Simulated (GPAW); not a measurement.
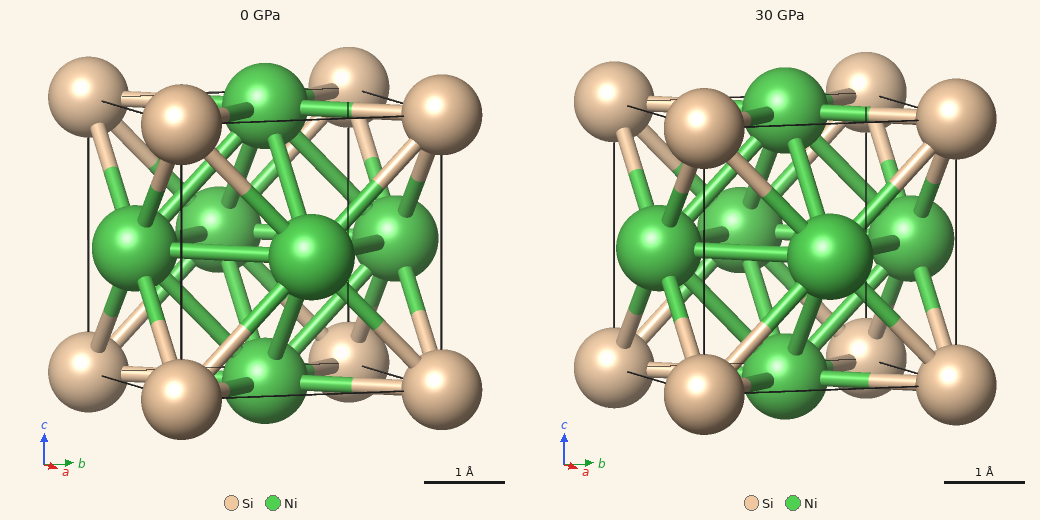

SiNi₃, Cu₃Au (L1₂) type, space group Pm-3m (No. 221), relaxed (cell and atoms) under a series of hydrostatic pressures; the conventional cell is drawn at the lowest and the highest, to one scale (sticks follow a distance rule). The start was a structure as deposited in the Crystallography Open Database.

Alike in all runs: GPAW 26.7.0; functional PBEsol; potentials PAW data sets generated in the run's folder for this functional; cutoff 600 eV; k mesh 6 × 6 × 6 on the run's cell of 4 atoms; occupations fermi-dirac, width 0.05 eV; collinear spin, ferromagnetic start; no spin-orbit coupling.

| pressure (GPa) | volume (Å³/atom) | a (Å) |
| --- | --- | --- |
| -0.1 | 10.501 | 3.476 |
| 1.9 | 10.417 | 3.467 |
| 4.8 | 10.299 | 3.454 |
| 9.7 | 10.119 | 3.433 |
| 20.0 | ? | ? |
| 30.0 | 9.514 | 3.364 |

> What equation of state do the given rows imply, and what volume does it predict for the missing row?

The fit gives V0 = 10.50 Å³/atom, B0 = 242 GPa and B0′ = 4.7, which puts the volume at 20.0 GPa at 9.79 Å³/atom. The run gave volume 9.787 Å³/atom; a 3.396 Å.

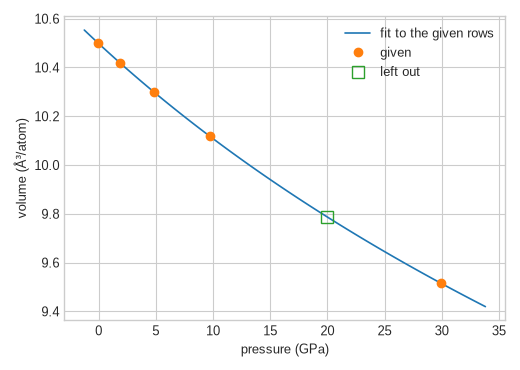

Volume against pressure, with the fit. The structure was kept in its own symmetry, so a change to another phase within this range wouldn't be seen.

Caveat: each step starts from the last one's moments, so a moment once lost doesn't come back; the stock nickel data set gives pressures a few GPa off other programs; later steps reuse the first step's grids.

Time and hardware: 6 timed runs behind this (PBEsol cell relaxation; inputs of 4 atoms) took 3.4 to 4.1 min of wall time each (median 3.5 min), on one thread of Arm Neoverse V1. The hosts were shared, so the times are rough.
